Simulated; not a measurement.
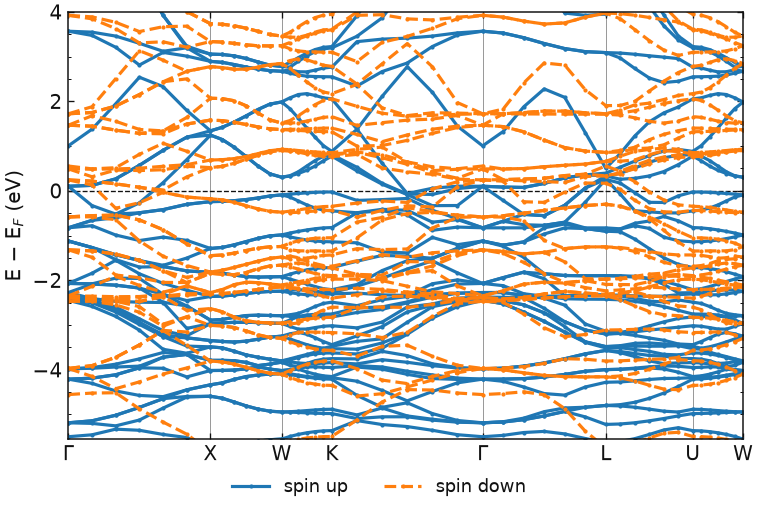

Band structure. Energies are counted from the Fermi level. The path runs straight from each named point to the next. The path has few k points, so lines between them are rough.

Which Bravais lattice do the labels of the path belong to?

Answer. A face-centred cubic lattice: the path Γ–X–W–K–Γ–L–U–W runs through the special points of its Brillouin zone.

Calculation on NbCo2, space group Fd-3m, 6 atoms in the primitive cell; cubic a = 6.774 Å.

Method: r2SCAN, all-electron LAPW, collinear spin, ferromagnetic start, no spin-orbit coupling, 7×7×7 k mesh, Fermi-Dirac smearing of 0.05 eV.

Is there a gap at the Fermi level?

Answer. A metal: bands cross the Fermi level along this path.

Which levels at Γ lie nearest to the Fermi level?

Answer. At Γ the nearest levels lie 0.58 eV below and 0.10 eV above the Fermi level.

The run ends ferromagnetic, with 6.62 μB a cell. The magnetic state is the one that this start led to; another may lie lower. Bands are joined in order of energy, so crossings between the computed points show as kinks or gaps.

Run time: the r2SCAN band structure behind this (6 atoms in its input) took 94 s on 4 threads of Arm Neoverse V1, with a peak memory of 1.2 GiB. Launch command: `dft run input.yaml --threads 4 --pin off --max-ram 14336MiB --backend cpu --events-out ev --progress --plain --runs-dir out`. The host was shared, so the time is rough. The program was a development build.
